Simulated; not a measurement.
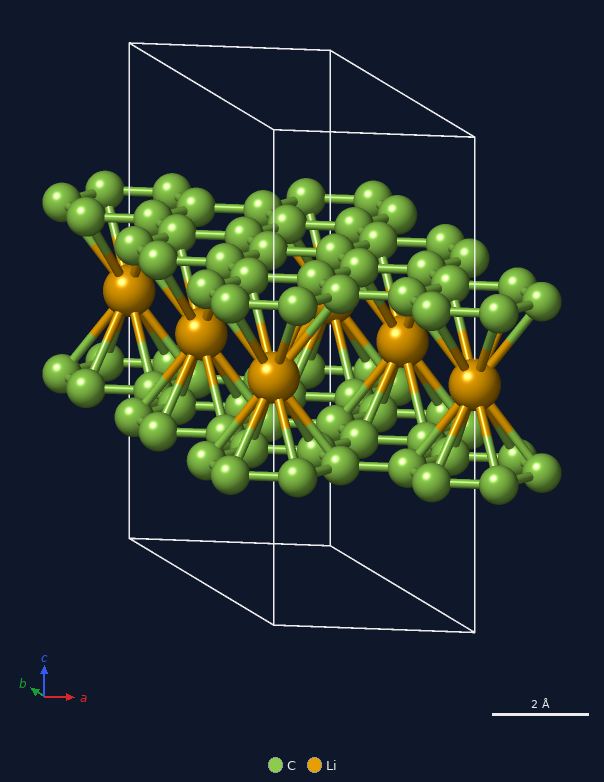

Fig. 1: The structure (ball-and-stick view of the 1 × 2 repeat of the cell, with the vacuum cut short, seen slightly off an axis; bonded neighbours outside the cell are drawn too).

## LiC12: single-point calculation

System: LiC12 (slab, 13 atoms in the cell).
Method: DFT r2SCAN, scalar-relativistic, plane waves, PAW, no spin polarisation.

The structure derives from a Materials Project entry.

Input file:
```yaml
crystal:
  lattice:
    - [4.2902709295, 0.0, 0.0]
    - [-2.1451354648, 3.7154836141, 0.0]
    - [0.0, 0.0, 33.3920574566]
  atoms:
    - { symbol: C, position: [0.3332643515, 0.0, 0.4445142133] }
    - { symbol: C, position: [0.0, 0.3332643515, 0.4445142133] }
    - { symbol: C, position: [0.6667356485, 0.6667356485, 0.4445142133] }
    - { symbol: C, position: [0.6667356485, 0.0, 0.4445142133] }
    - { symbol: C, position: [0.0, 0.6667356485, 0.4445142133] }
    - { symbol: C, position: [0.3332643515, 0.3332643515, 0.4445142133] }
    - { symbol: Li, position: [0.0, 0.0, 0.5] }
    - { symbol: C, position: [0.6667356485, 0.0, 0.5554857867] }
    - { symbol: C, position: [0.0, 0.6667356485, 0.5554857867] }
    - { symbol: C, position: [0.3332643515, 0.3332643515, 0.5554857867] }
    - { symbol: C, position: [0.3332643515, 0.0, 0.5554857867] }
    - { symbol: C, position: [0.0, 0.3332643515, 0.5554857867] }
    - { symbol: C, position: [0.6667356485, 0.6667356485, 0.5554857867] }
  periodic: [true, true, false]
basis:
  ecutwfc: 500
kpoints:
  mp_grid: { grid: [9, 9, 1] }
  band_path:
    path:
      - [0.0, 0.0, 0.0]
      - [0.05, 0.0, 0.0]
      - [0.1, 0.0, 0.0]
      - [0.15, 0.0, 0.0]
      - [0.2, 0.0, 0.0]
      - [0.25, 0.0, 0.0]
      - [0.3, 0.0, 0.0]
      - [0.35, 0.0, 0.0]
      - [0.4, 0.0, 0.0]
      - [0.45, 0.0, 0.0]
      - [0.5, 0.0, 0.0]
      - [0.4833333333, 0.0333333333, 0.0]
      - [0.4666666667, 0.0666666667, 0.0]
      - [0.45, 0.1, 0.0]
      - [0.4333333333, 0.1333333333, 0.0]
      - [0.4166666667, 0.1666666667, 0.0]
      - [0.4, 0.2, 0.0]
      - [0.3833333333, 0.2333333333, 0.0]
      - [0.3666666667, 0.2666666667, 0.0]
      - [0.35, 0.3, 0.0]
      - [0.3333333333, 0.3333333333, 0.0]
      - [0.3, 0.3, 0.0]
      - [0.2666666667, 0.2666666667, 0.0]
      - [0.2333333333, 0.2333333333, 0.0]
      - [0.2, 0.2, 0.0]
      - [0.1666666667, 0.1666666667, 0.0]
      - [0.1333333333, 0.1333333333, 0.0]
      - [0.1, 0.1, 0.0]
      - [0.0666666667, 0.0666666667, 0.0]
      - [0.0333333333, 0.0333333333, 0.0]
    npoints: 1
hamiltonian:
  xc: r2scan
scf:
  occupations: { method: gaussian, width: 0.1 }
  n_extra_bands: 6
output:
  forces: true
  stress: true
  eigenvalues: true
  write_density: true
  write_potential: true
  elf: true
  volumetric_format: npy
```

Machine: 2 threads of AMD EPYC (Zen 3), 32 GiB of memory available, shared host.

Command:
```bash
dft run input.yaml --threads 2 --pin off --max-ram 5120MiB --backend cpu --events-out ev --progress --plain --runs-dir out
```

The program's output:
```
scf.n_extra_bands = 6 over 26 filled bands (N_el = 51.0): the run solves 32 bands
Engine: dft, x86_64-unknown-linux-gnu
Pseudopotentials: kind: paw
Pseudopotential: C, paw, valence charge 4, recommended cutoff 500 eV (meta_gga), C.paw
Pseudopotential: Li, paw, valence charge 3, recommended cutoff 500 eV (meta_gga), Li.paw
Functional definition: r2SCAN
  parameter k0 = 0.174
  parameter k1 = 0.065
  parameter a1 = 4.9479
  exchange = r2scan_x(k0 = k0, k1 = k1, a1 = a1)
  correlation = r2scan_c
Crystal: 13 atoms, lattice volume = 532.284 Å³
Basis set: ecut = 500 eV, 13543 PW (Γ), exchange–correlation on 128×128×1000 points (64 copies of the dense FFT grid, shifted against one another)
Bands: 32, of which v1, the nominal top of the filled ones, is band 26 counted from 1 (25 counted from 0)
Symmetry: 24 space group operations
Space group: P6/mmm (ITA 191), of the structure as read, at distance tolerance 8.1e-5 Å
k-points: 12 of 81
Non-local potential: C, projectors of the file, l = 0: 2, l = 1: 2, l = 2: 1
Non-local potential: Li, projectors of the file, l = 0: 3, l = 1: 2, l = 2: 1
PAW form: soft (Blöchl's): semilocal exchange-correlation on the pseudo side does not see the compensation charge
PAW frozen core: C, regenerated for the run's functional (the file was generated under x = pbe(κ = 0.804, μ = 0.2195149727645171), c = pbe(β = 0.06672455060314922))
PAW one-centre angular grid: C, 302 points (default); XC on 239 of its mesh's 2573 points in the sphere
PAW one-centre angular grid: Li, 302 points (default); XC on 327 of its mesh's 2665 points in the sphere
Initial density: superposition of atomic densities (neutral atoms: chi_scale 0, normalization atom), corrected by the library's trained network
Initial wavefunctions: pseudopotential atomic-orbital guess
Functional: x = r2scan, c = r2scan; τ floored in thin density (d = 2e-4 eV/Å³)
SCF iter   1: F=—  HF=-3225.002212 eV  |F-HF|=—  |Δ(HF+E_count)|=         —  Δρ=3.44e-3  dr2=4.19e-2  dr2_τ=2.45e0  ethr=1.77e-3  ⟨swp⟩=24.8  Hψ=3978  notcnv=0  defer=1
preconditioner: auto → LDOS  [metal: Δε(μ)=0.027 eV  Ē_g=13.745 eV  σ=0.100 eV  W_gap=0.15  n_scr=60 (ndim 8)  ℏωp=11.3 eV  f_vac=0.770  D(μ)=3.23/eV (n_scr^D=10)  β→1.0]
SCF iter   2: F=—  HF=-3225.237515 eV  |F-HF|=—  |Δ(HF+E_count)|=   2.35e-1  Δρ=8.83e-4  dr2=2.67e-3  dr2_τ=2.43e-4  ethr=8.22e-5  ⟨swp⟩=3.8  Hψ=1108  notcnv=0  defer=18
SCF iter   3: F=—  HF=-3225.239247 eV  |F-HF|=—  |Δ(HF+E_count)|=   1.73e-3  Δρ=2.48e-4  dr2=8.70e-4  dr2_τ=2.33e-5  ethr=5.24e-6  ⟨swp⟩=2.9  Hψ=848  notcnv=0  defer=18
SCF iter   4: F=—  HF=-3225.239103 eV  |F-HF|=—  |Δ(HF+E_count)|=   1.44e-4  Δρ=6.58e-5  dr2=2.64e-5  dr2_τ=8.62e-7  ethr=1.71e-6  ⟨swp⟩=2.8  Hψ=762  notcnv=0  defer=18
SCF iter   5: F=—  HF=-3225.239372 eV  |F-HF|=—  |Δ(HF+E_count)|=   2.68e-4  Δρ=2.13e-5  dr2=2.95e-6  dr2_τ=2.54e-7  ethr=5.18e-8  ⟨swp⟩=3.2  Hψ=920  notcnv=0  defer=18
SCF iter   6: F=—  HF=-3225.239373 eV  |F-HF|=—  |Δ(HF+E_count)|=   8.09e-7  Δρ=4.65e-6  dr2=1.52e-7  dr2_τ=5.47e-9  ethr=5.79e-9  ⟨swp⟩=3.0  Hψ=818  notcnv=0  defer=18
SCF iter   7: F=-3225.239373 eV  HF=-3225.239373 eV  |F-HF|=2.57e-8  |Δ(HF+E_count)|=   3.63e-7  Δρ=1.66e-6  dr2=7.94e-9  dr2_τ=5.18e-10  ethr=1.96e-10  ⟨swp⟩=27.9  Hψ=4639  notcnv=0
SCF 1 converged in 7 iterations: F = -3225.239373 eV  dr2 = 7.94e-9
  greatest PAW one-centre occupation: 0.999 electrons in one spin orbital (limit 2), on the Li atom at site 6 (counted from 0), in its partial waves of l = 0
```

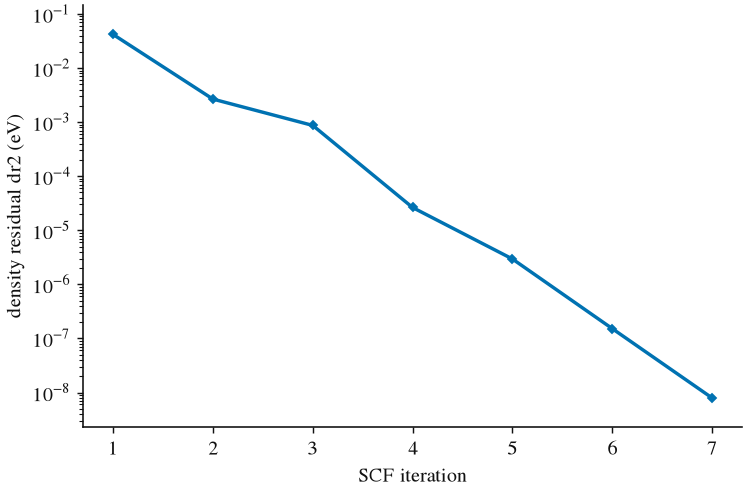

Fig. 2: Convergence of the self-consistent field: density residual dr2 against the SCF iteration. The residual falls at every step.

```
NSCF: frozen V_eff on 30 k-points
WARN: The output density's exchange-correlation potential varies sharply where the density is thin. Do not read a vacuum level from v_tot or v_xc, or from such a field of the output density. On a cell that repeats whose density bears no net charge and no dipole along the vacuum's axis use v_es (v_loc + v_h of the components); under efield.dipole_correction with no amplitude use v_es + v_field, which holds any external_charges[].barrier, or the levels of the report's work_function block, which leave it out; under a non-zero efield.amplitude the vacuum is tilted and has no level; on a cell that repeats and bears such a dipole with no correction it is tilted too, and efield.dipole_correction with no amplitude gives each side of its ramp a level where efield: is served; in a cell that repeats whose density bears a net charge (total_charge, or a fill off its count) it is curved and has none; of a slab under crystal.periodic whose density bears no net charge use v_es, which has a level on each side, short of where the two are joined; of another it falls or rises all the way out and has none; of a slab beside external_charges read slab_vacuum_level instead, which it has where they leave it neutral. The grid or the basis barely resolves most such structure, and the values can differ between equally converged runs; as a rule a tighter scf.convergence.dr2_threshold does not remove it. Where the density itself ripples (under the LDA too) a higher basis.ecutwfc lessens it. The files hold the spikes' plane waves up to the density's cutoff. Files: v_tot_of_output_density and the like, and their columns of v_z.tsv (output.write_potential); v_xc_of_output_density and the like, and their columns of v_comp_z.tsv (output.write_potential_components). Measured: with its Gaussian average of σ = 0.25 Å subtracted twice, the exchange-correlation potential is over 0.1 eV at 11576 of the grid points where the equally averaged density (valence and model cores) is under 1e-3 e/Å³, and 0.264 eV at the most among them, at an averaged density of 1.3e-9 e/Å³. The input density's (outcome.potential() and, of a run that writes arrays, v_tot and v_xc) is over 0.1 eV, so measured, at 12 points of its own thin density, 0.132 eV at the most. See output.write_potential in the manual, Limitations
SCF converged after 7 iterations
Free energy (F): -3225.239373 eV
Harris-Foulkes:  -3225.239373 eV  (|F-HF|=2.57e-8)
Internal energy: -3225.223228 eV  (E = F + TS)
E sigma→0 (E₀):  -3225.231300 eV
Entropy (-TS):   -0.016145 eV (-1.242 meV/atom)
Fermi energy:    -3.315734 eV
--- Per-component energies (eV) ---
  E_band       = -794.699846
  E_kinetic    = 1114.617733
  E_local      = -93714.992416  (includes V_loc(G=0)·N_el)
  E_nonlocal   = 287.826497
  E_hartree    = 46185.628339
  E_xc         = -578.202235
  E_vxc        = -801.840251  (∫ρ·V_xc dr)
  E_paw        = -1232.059427  (= ΣΔE_a)
  E_vpaw       = -96.680256  (= ΣTr[D̂ρ^β])
  E_aug_tail   = -0.000047  (compensation charges beyond the density's cutoff)
  E_vtau       = 45.120638  (kinetic-family band-sum trace: ∫τ·v_τ [+ j·A + Jᵃ·Aᵃ] dr)
  E_ewald      = 44712.255614
  E_core_change = -0.297285  (= ΣΔE_core)
  E_smearing   = -0.016145  (= −TS)
  E_closure    = 0.000000  (closes the sum)
  Σ components = -3225.239373   (vs F -3225.239373, Δ=0.00e0)
--- Forces (eV/Å), atoms counted from 1 ---
  atom   1  C     -0.00945340    -0.00000000    -0.01616366
  atom   2  C      0.00472670    -0.00818688    -0.01616366
  atom   3  C      0.00472670     0.00818688    -0.01616366
  atom   4  C      0.00945340     0.00000000    -0.01616366
  atom   5  C     -0.00472670     0.00818688    -0.01616366
  atom   6  C     -0.00472670    -0.00818688    -0.01616366
  atom   7  Li     0.00000000    -0.00000000     0.00000000
  atom   8  C      0.00945340     0.00000000     0.01616366
  atom   9  C     -0.00472670     0.00818688     0.01616366
  atom  10  C     -0.00472670    -0.00818688     0.01616366
  atom  11  C     -0.00945340    -0.00000000     0.01616366
  atom  12  C      0.00472670    -0.00818688     0.01616366
  atom  13  C      0.00472670     0.00818688     0.01616366
  max |Σ_I F_I| component: 8.67e-18 eV/Å
--- 2D stress c σ (N/m, compression-positive) ---
       -2.102558       0.000000       0.000000
        0.000000      -2.102558       0.000000
        0.000000       0.000000       0.000000
  P = ½ c Tr σ = -2.1026 N/m
--- Band table (eV; the first three rows and the last of 12) ---
  k-point 0: bands = ["-52.7021", "-25.2576", "-25.2038", "-18.1159", "-18.1159", "-18.0456", "-18.0456", "-17.9411", "-17.9411", "-17.8905", "-17.8905", "-15.6495", "-15.6216", "-15.4656", "-15.4311", "-13.0323", "-12.4405", "-7.7365", "-7.7365", "-7.7272", "-7.7272", "-5.3294", "-5.3294", "-4.8826", "-4.8826", "-4.5947", "-4.5947", "-4.3832", "-4.3832", "-0.9770 (-0.9771°)", "-0.2033", "0.2980"]
  k-point 1: bands = ["-52.7021", "-25.1556", "-25.1017", "-19.1515", "-19.0918", "-18.7462", "-18.6801", "-17.7473", "-17.7022", "-17.1388", "-17.0846", "-15.1300", "-15.1247", "-14.8823", "-14.8549", "-12.9126", "-12.3193", "-8.1588", "-8.1467", "-7.9617", "-7.9509", "-6.3432", "-6.1124", "-5.6988", "-5.4638", "-4.1573", "-3.8715", "-3.5708", "-3.2922", "-0.8584 (-0.8584°)", "-0.0702", "0.4286"]
  k-point 2: bands = ["-52.7021", "-24.8503", "-24.7963", "-20.4516", "-20.3940", "-19.2809", "-19.2116", "-18.0340", "-18.0002", "-16.0906", "-16.0417", "-14.2018", "-14.1901", "-13.5581", "-13.5355", "-12.5543", "-11.9573", "-9.2329", "-9.2151", "-8.6002", "-8.5849", "-7.6616", "-7.0245", "-6.8474", "-6.1974", "-3.6174", "-3.0326", "-2.4601", "-1.9000", "-0.5082 (-0.5082°)", "0.3287", "0.8184"]
  k-point 11: bands = ["-52.7019", "-22.6357", "-22.6193", "-22.5020", "-22.5020", "-22.4250", "-22.4250", "-14.8124", "-14.8124", "-14.7658", "-14.7658", "-14.7386", "-14.7233", "-10.6544", "-10.6544", "-10.6243", "-10.6243", "-10.5877", "-10.5750", "-9.9636", "-9.9636", "-9.9066", "-9.5130", "-9.2299", "-9.2299", "0.0936", "0.0936", "0.3782", "0.6698", "0.7014", "0.7014", "1.7429"]
  ° read free of the cell's end (the report's vacuum.weakly_bound_levels)
```

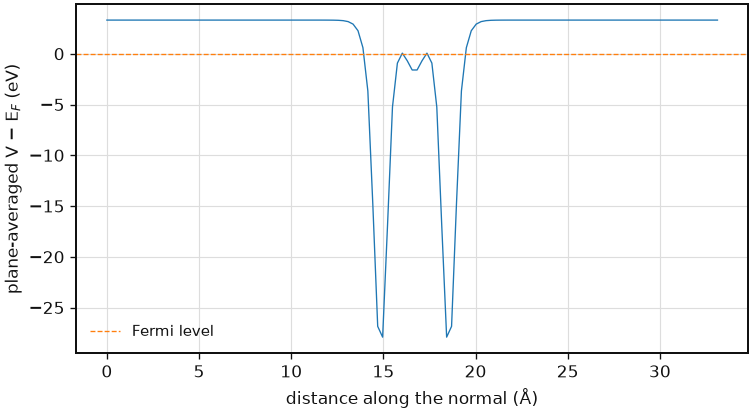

Fig. 3: Plane average of the electrostatic potential energy of an electron across the cell, from the Fermi level. The vacuum level lies 3.32 eV above the Fermi level.

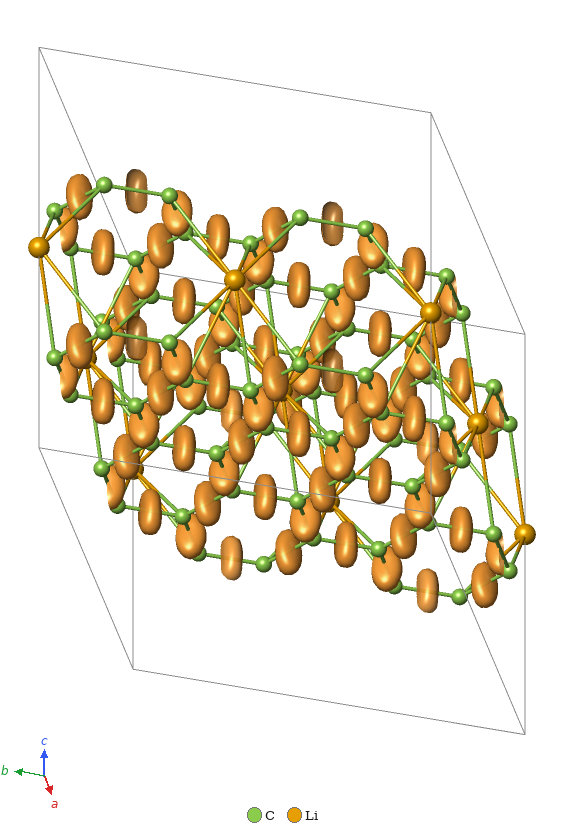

Fig. 4: Isosurface of the electron localisation function at 0.85 (orange), seen at an oblique angle. Only the valence region is drawn (cores and ρ < 0.01 e/Å³ removed). Sticks mark near contacts. Counts are for one cell; the picture repeats the cell along the surface.  Values along some short contacts: C–C (1.43 Å): the ELF peaks at about 0.95 between the atoms, as expected for localised, shared-pair bonding. Li–C (2.34 Å): the ELF is about 0.35 at the midpoint; no shared pair; the contact is polar. In a PAW calculation such maps are meaningful between the atoms, not at the nuclei.

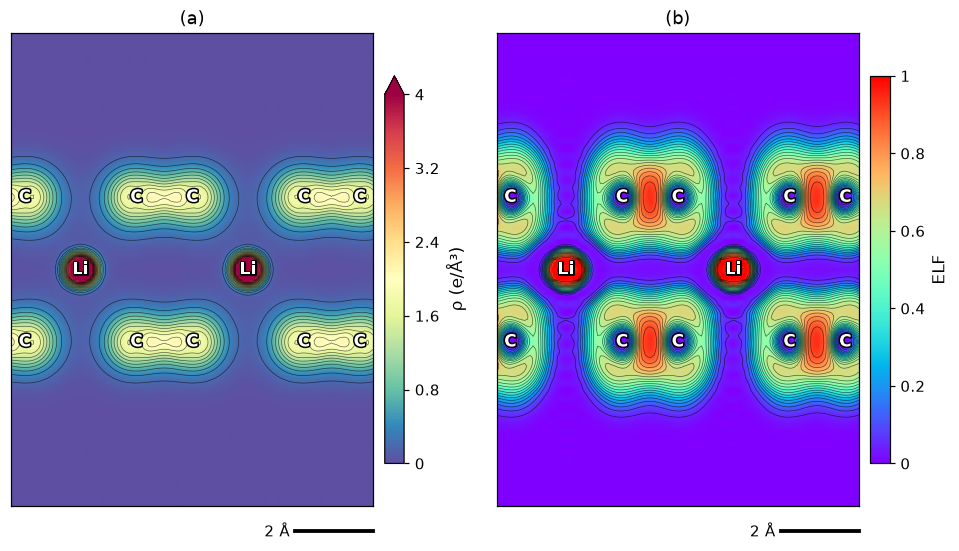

Fig. 5: (a) valence pseudo-density; (b) electron localisation function on the (11̄0) plane of the calculation cell, a cut from vacuum to vacuum. Atoms in the plane: C and Li. Li–C (2.34 Å): ρ is about 0.21 e/Å³ halfway; the ELF is about 0.35 at the midpoint; no shared pair; the contact is polar. The density dies away to nearly zero in the vacuum. The strong features right at Li lie inside the PAW spheres (semicore, d or f shells) and say nothing about bonding.

Key numbers:

| quantity | value |
| --- | --- |
| outcome | converged |
| electrons treated | 51 |
| free energy | −3225.2394 eV |
| work function, top face | 3.32 eV |
| work function, bottom face | 3.32 eV |
| Fermi energy | −3.316 eV |
| gap on the k-point mesh | none (metallic) |
| work function (upper face) | 3.32 eV |
| largest force (length of the vector) | 0.019 eV/Å |
| wall time | 43 s (CPU time 84 s) |
| peak memory | 1.9 GiB |

Remarks:

The program warns: the exchange-correlation potential is rough where the density is thin.
